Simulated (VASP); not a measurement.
In₃GaN₄: efg calculation (part 2 of 3)

Continued. System: In₃GaN₄ (P6₃mc, 16 atoms in the cell). Method: Kohn-Sham DFT of a periodic cell, PBE, VASP PAW PBE potentials, recommended, no spin polarisation (VASP 6.6.1); cutoff 520 eV, 5×5×5 k-mesh, fermi-dirac of 0.02 eV. The structure derives from a Materials Project entry.

Geometry of the input (Å; fractional positions):
```
6.9715  0.0000  0.0000
-3.4857  6.0375  0.0000
0.0000  0.0000  5.6681
In 0.1696  0.8304  0.4991
In 0.6608  0.8304  0.4991
In 0.1696  0.3392  0.4991
In 0.8304  0.6608  0.9991
In 0.3392  0.1696  0.9991
In 0.8304  0.1696  0.9991
Ga 0.6667  0.3333  0.4994
Ga 0.3333  0.6667  0.9994
N  0.1770  0.8230  0.8858
N  0.6461  0.8230  0.8858
N  0.1770  0.3539  0.8858
N  0.6667  0.3333  0.8461
N  0.3333  0.6667  0.3461
N  0.8230  0.6461  0.3858
N  0.3539  0.1770  0.3858
N  0.8230  0.1770  0.3858
```

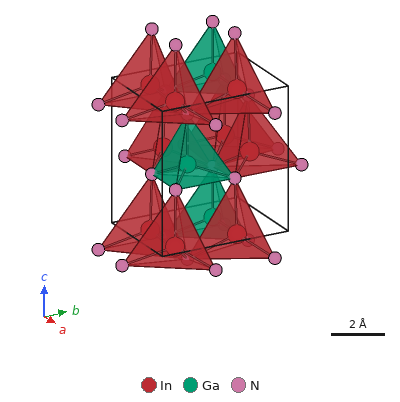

Fig. 1: The input geometry (polyhedral view of the cell of the calculation, seen slightly off an axis; polyhedra are completed across the faces of the cell). An atom can appear more than once, as a periodic image.

Parts of OUTCAR, continued
```
   k-points           NKPTS =     15   k-points in BZ     NKDIM =     15   number of bands    NBANDS=     86
   number of dos      NEDOS =    301   number of ions     NIONS =     16
   total plane-waves  NPLWV = 122472
   dimension x,y,z NGX =    54 NGY =   54 NGZ =   42
   dimension x,y,z NGXF=   108 NGYF=  108 NGZF=   84
   ions per type =               6   2   8
   NGX,Y,Z   is equivalent  to a cutoff of  12.88, 12.88, 12.32 a.u.
   NGXF,Y,Z  is equivalent  to a cutoff of  25.75, 25.75, 24.64 a.u.
 SYSTEM =  In3GaN4
   PREC   = accura    normal or accurate (medium, high low for compatibility)
   ISTART =      0    job   : 0-new  1-cont  2-samecut
   ICHARG =      2    charge: 1-file 2-atom 10-const
   ISPIN  =      1    spin polarized calculation?
   LNONCOLLINEAR =      F non collinear calculations
   LSORBIT =      F    spin-orbit coupling
   LASPH  =      T    aspherical Exc in radial PAW
   ENCUT  =  520.0 eV  38.22 Ry    6.18 a.u.  12.96 12.96 10.54*2*pi/ulx,y,z
   NELM   =    100;   NELMIN=  2; NELMDL= -5     # of ELM steps
   EDIFF  = 0.1E-07   stopping-criterion for ELM
   LREAL  =      T    real-space projection
   EDIFFG = 0.1E-06   stopping-criterion for IOM
   NSW    =      0    number of steps for IOM
   IBRION =     -1    ionic relax: 0-MD 1-quasi-New 2-CG
   NFREE  =      0    steps in history (QN), initial steepest desc. (CG)
   ISIF   =      2    stress and relaxation
   ISYM   =      2    0-nonsym 1-usesym 2-fastsym
   POTIM  = 0.5000    time-step for ionic-motion
   TEBEG  =    0.0;   TEEND  =   0.0 temperature during run
   PSTRESS=    0.0 pullay stress
   NELECT =     144.0000    total number of electrons
   NUPDOWN=      -1.0000    fix difference up-down
   EMIN   =  10.00;   EMAX   =-10.00  energy-range for DOS
   EFERMI =   0.00;   METHOD = LEGACY
   ISMEAR =    -1;   SIGMA  =   0.02  broadening in eV -4-tet -1-fermi 0-gaus
   EFERMI_NEDOS =   21; number of points for ismear=-14 and -15
   IALGO  =     68    algorithm
   IMIX   =      4    mixing-type and parameters
     AMIX     =   0.40;   BMIX     =  1.00
     AMIX_MAG =   1.60;   BMIX_MAG =  1.00
  volume/ion in A,a.u.               =      14.91       100.62
  Fermi-wavevector in a.u.,A,eV,Ry     =   1.383535  2.614501 26.043839  1.914168
  Thomas-Fermi vector in A             =   2.508123
   LORBIT       =      0    0 simple, 1 ext, 2 COOP (PROOUT), +10 PAW based schemes
   GGA     = PE    functional components
   LHFCALC =     F    Hartree Fock is set to
   AEXX    =    0.0000 exact exchange contribution
   IVDW    =     0    specifies the selected vdW correction
   LEPSILON=     F    determine dielectric tensor
   LRPA    =     F    only Hartree local field effects (RPA)
 non-spin polarized calculation
 RMM-DIIS sequential band-by-band and
  energy-cutoff  :      520.00
  volume of cell :      238.57
 maximum number of plane-waves:      6449
 NGX is ok and might be reduce to    54
   NGX = 25   NGY = 25   NGZ = 21

 number of electron     143.9999989 magnetization

 Free energy of the ion-electron system (eV)
  ---------------------------------------------------
  ext. energy  EPLUGINS =         0.00000000
  ---------------------------------------------------
  free energy    TOTEN  =       -88.23254871 eV

  energy without entropy =      -88.23173054  energy(sigma->0) =      -88.23213962

 E-fermi :   5.9592     XC(G=0): -10.7596     alpha+bet :-13.2530

 val. band max:        5.9433996458   @ k =   0.0000   0.0000   0.0000
 cond. band min:       7.0055232802   @ k =   0.2000   0.0000   0.0000
 fundamental gap:      1.0621236344
 Fermi energy:         5.9591992549

 k-point     1 :       0.0000    0.0000    0.0000
  band No.  band energies     occupation
      1      -8.9236      2.00000
      2      -8.8372      2.00000
      3      -8.7511      2.00000
      4      -8.7194      2.00000
      5      -8.7146      2.00000
      6      -8.7146      2.00000
      7      -8.6552      2.00000
      8      -8.6552      2.00000
      9      -7.4570      2.00000
     10      -7.4273      2.00000
     11      -7.4273      2.00000
     12      -7.4149      2.00000
     13      -7.3932      2.00000
     14      -7.3932      2.00000
     15      -7.3586      2.00000
     16      -7.3586      2.00000
     17      -7.3541      2.00000
     18      -7.3541      2.00000
     19      -7.3060      2.00000
     20      -7.3014      2.00000
     21      -7.2399      2.00000
     22      -7.2399      2.00000
     23      -7.2265      2.00000
     24      -7.2265      2.00000
     25      -7.2145      2.00000
     26      -7.1827      2.00000
     27      -7.1708      2.00000
     28      -7.1708      2.00000
     29      -7.1610      2.00000
     30      -7.1610      2.00000
     31      -7.1340      2.00000
     32      -7.1340      2.00000
     33      -7.0769      2.00000
     34      -7.0630      2.00000
     35      -7.0630      2.00000
     36      -7.0605      2.00000
     37      -7.0605      2.00000
     38      -7.0281      2.00000
     39      -7.0281      2.00000
     40      -6.9933      2.00000
     41      -6.9412      2.00000
     42      -5.6001      2.00000
     43      -5.6001      2.00000
     44      -5.5846      2.00000
     45      -5.4865      2.00000
     46      -5.1480      2.00000
     47      -5.1480      2.00000
     48      -4.9915      2.00000
     49      -0.0749      2.00000
     50       0.0128      2.00000
     51       0.7396      2.00000
     52       0.7396      2.00000
     53       1.1652      2.00000
     54       1.5165      2.00000
     55       1.5165      2.00000
     56       2.1323      2.00000
     57       2.6725      2.00000
     58       2.6725      2.00000
     59       3.5225      2.00000
     60       3.5225      2.00000
     61       3.8728      2.00000
     62       4.1252      2.00000
     63       4.2507      2.00000
     64       4.2507      2.00000
     65       4.8151      2.00000
     66       4.8151      2.00000
     67       5.2256      2.00000
     68       5.3078      2.00000
     69       5.3078      2.00000
     70       5.8523      1.99050
     71       5.9346      1.54766
     72       5.9434      1.37566
     73       5.9434      1.37565
     74       8.8242      0.00000
     75       9.7239      0.00000
     76       9.7239      0.00000
     77      10.0578      0.00000
     78      10.1620      0.00000
     79      10.6136      0.00000
     80      10.6136      0.00000
     81      11.0729      0.00000
     82      11.4462      0.00000
     83      11.4466      0.00000
     84      12.3819      0.00000

 k-point     2 :       0.2000    0.0000    0.0000
  band No.  band energies     occupation
      1      -8.9054      2.00000
      2      -8.8310      2.00000
      3      -8.7520      2.00000
      4      -8.7327      2.00000
      5      -8.7120      2.00000
      6      -8.7072      2.00000
      7      -8.6470      2.00000
      8      -8.6216      2.00000
      9      -7.4444      2.00000
     10      -7.4131      2.00000
     11      -7.4084      2.00000
     12      -7.4016      2.00000
     13      -7.3906      2.00000
     14      -7.3605      2.00000
     15      -7.3526      2.00000
     16      -7.3515      2.00000
     17      -7.3448      2.00000
     18      -7.3393      2.00000
     19      -7.3068      2.00000
     20      -7.2873      2.00000
     21      -7.2479      2.00000
     22      -7.2322      2.00000
     23      -7.2270      2.00000
     24      -7.2232      2.00000
     25      -7.2037      2.00000
     26      -7.1919      2.00000
     27      -7.1790      2.00000
     28      -7.1715      2.00000
     29      -7.1637      2.00000
     30      -7.1593      2.00000
     31      -7.1452      2.00000
     32      -7.1450      2.00000
     33      -7.1057      2.00000
     34      -7.0868      2.00000
     35      -7.0696      2.00000
     36      -7.0691      2.00000
     37      -7.0595      2.00000
     38      -7.0443      2.00000
     39      -7.0262      2.00000
     40      -7.0144      2.00000
     41      -6.9527      2.00000
     42      -5.9743      2.00000
     43      -5.6561      2.00000
     44      -5.6502      2.00000
     45      -5.4287      2.00000
     46      -5.0627      2.00000
     47      -5.0106      2.00000
     48      -4.9484      2.00000
     49       0.0809      2.00000
     50       0.1086      2.00000
     51       0.8800      2.00000
     52       0.8926      2.00000
     53       1.3415      2.00000
     54       1.5731      2.00000
     55       1.6270      2.00000
     56       2.3021      2.00000
     57       2.4757      2.00000
     58       2.6291      2.00000
     59       3.2787      2.00000
     60       3.3349      2.00000
     61       3.8256      2.00000
     62       4.1821      2.00000
     63       4.3283      2.00000
     64       4.3328      2.00000
     65       4.5148      2.00000
     66       4.6610      2.00000
     67       4.8625      2.00000
     68       4.9690      2.00000
     69       5.0225      2.00000
     70       5.2967      2.00000
     71       5.7893      1.99959
     72       5.8817      1.95936
     73       7.0055      0.00000
     74       9.3399      0.00000
     75       9.4529      0.00000
     76       9.9882      0.00000
     77      10.2669      0.00000
     78      10.5804      0.00000
     79      10.8444      0.00000
     80      11.0861      0.00000
     81      11.0959      0.00000
     82      11.4486      0.00000
     83      11.5770      0.00000
     84      12.4799      0.00000

 k-point     3 :       0.4000    0.0000    0.0000
  band No.  band energies     occupation
      1      -8.8661      2.00000
      2      -8.8265      2.00000
      3      -8.7554      2.00000
      4      -8.7483      2.00000
      5      -8.7074      2.00000
      6      -8.6940      2.00000
      7      -8.6338      2.00000
      8      -8.5781      2.00000
      9      -7.4204      2.00000
     10      -7.4180      2.00000
     11      -7.4055      2.00000
     12      -7.4029      2.00000
     13      -7.3741      2.00000
     14      -7.3524      2.00000
     15      -7.3296      2.00000
     16      -7.3226      2.00000
     17      -7.3060      2.00000
     18      -7.2805      2.00000
     19      -7.2738      2.00000
     20      -7.2516      2.00000
     21      -7.2315      2.00000
     22      -7.2286      2.00000
     23      -7.2235      2.00000
     24      -7.2142      2.00000
     25      -7.2118      2.00000
     26      -7.2003      2.00000
     27      -7.1989      2.00000
     28      -7.1737      2.00000
     29      -7.1652      2.00000
     30      -7.1633      2.00000
     31      -7.1585      2.00000
     32      -7.1466      2.00000
     33      -7.1278      2.00000
     34      -7.1074      2.00000
     35      -7.0938      2.00000
     36      -7.0826      2.00000
     37      -7.0644      2.00000
     38      -7.0352      2.00000
     39      -7.0215      2.00000
     40      -7.0169      2.00000
     41      -6.9732      2.00000
     42      -6.5601      2.00000
     43      -5.7281      2.00000
     44      -5.7166      2.00000
     45      -5.2636      2.00000
     46      -5.0458      2.00000
     47      -4.9546      2.00000
     48      -4.8767      2.00000
     49       0.2937      2.00000
     50       0.3939      2.00000
     51       1.0836      2.00000
     52       1.3025      2.00000
     53       1.3190      2.00000
     54       1.7309      2.00000
     55       2.1330      2.00000
     56       2.4199      2.00000
     57       2.5779      2.00000
     58       2.6965      2.00000
     59       2.8140      2.00000
     60       2.9484      2.00000
     61       3.2358      2.00000
     62       3.8656      2.00000
     63       4.0218      2.00000
     64       4.2736      2.00000
     65       4.2737      2.00000
     66       4.4573      2.00000
     67       4.4641      2.00000
     68       4.6661      2.00000
     69       5.0897      2.00000
     70       5.4454      2.00000
     71       5.5355      2.00000
     72       5.6898      2.00000
     73       7.9975      0.00000
     74       8.8612      0.00000
     75      10.1583      0.00000
     76      10.4073      0.00000
     77      10.4395      0.00000
     78      11.0326      0.00000
     79      11.1634      0.00000
     80      11.2435      0.00000
     81      11.5483      0.00000
     82      12.0244      0.00000
     83      12.0791      0.00000
     84      12.7825      0.00000

 k-point     4 :       0.2000    0.2000    0.0000
  band No.  band energies     occupation
      1      -8.8759      2.00000
      2      -8.8252      2.00000
      3      -8.7537      2.00000
      4      -8.7454      2.00000
      5      -8.7165      2.00000
      6      -8.6858      2.00000
      7      -8.6418      2.00000
      8      -8.5842      2.00000
      9      -7.4229      2.00000
     10      -7.4211      2.00000
     11      -7.4005      2.00000
     12      -7.3917      2.00000
     13      -7.3889      2.00000
     14      -7.3523      2.00000
     15      -7.3355      2.00000
     16      -7.3322      2.00000
     17      -7.3243      2.00000
     18      -7.2921      2.00000
     19      -7.2730      2.00000
     20      -7.2591      2.00000
     21      -7.2425      2.00000
     22      -7.2267      2.00000
     23      -7.2242      2.00000
     24      -7.2171      2.00000
     25      -7.2075      2.00000
     26      -7.1934      2.00000
     27      -7.1902      2.00000
     28      -7.1750      2.00000
     29      -7.1601      2.00000
     30      -7.1583      2.00000
     31      -7.1563      2.00000
     32      -7.1452      2.00000
     33      -7.1241      2.00000
     34      -7.1062      2.00000
     35      -7.0832      2.00000
     36      -7.0736      2.00000
     37      -7.0724      2.00000
     38      -7.0599      2.00000
     39      -7.0461      2.00000
     40      -7.0204      2.00000
     41      -6.9693      2.00000
     42      -6.2140      2.00000
     43      -6.1738      2.00000
     44      -5.3836      2.00000
     45      -5.3098      2.00000
     46      -5.0410      2.00000
     47      -4.9534      2.00000
     48      -4.9477      2.00000
     49       0.2418      2.00000
     50       0.3365      2.00000
     51       1.0855      2.00000
     52       1.0984      2.00000
     53       1.5084      2.00000
     54       1.6358      2.00000
     55       1.9820      2.00000
     56       2.2994      2.00000
     57       2.4005      2.00000
     58       2.5751      2.00000
     59       3.0633      2.00000
     60       3.3745      2.00000
     61       3.6831      2.00000
     62       3.7217      2.00000
     63       3.9074      2.00000
     64       3.9923      2.00000
     65       4.3240      2.00000
     66       4.5894      2.00000
     67       4.7561      2.00000
     68       4.8231      2.00000
     69       5.0882      2.00000
     70       5.1264      2.00000
     71       5.6283      2.00000
     72       5.6827      2.00000
     73       7.7707      0.00000
     74       9.3223      0.00000
     75       9.7006      0.00000
     76      10.0525      0.00000
     77      10.8233      0.00000
     78      10.9668      0.00000
     79      11.1601      0.00000
     80      11.2262      0.00000
     81      11.4302      0.00000
     82      11.6720      0.00000
     83      12.0978      0.00000
     84      12.6567      0.00000
```

Cost: the VASP run behind this (16 atoms in its input) took 18 min of wall time on one MPI rank of AMD EPYC 9R14 (Zen 4). Launch command: `mpirun -np 1 vasp_std > vasp.out`. The host was shared, so the time is rough.
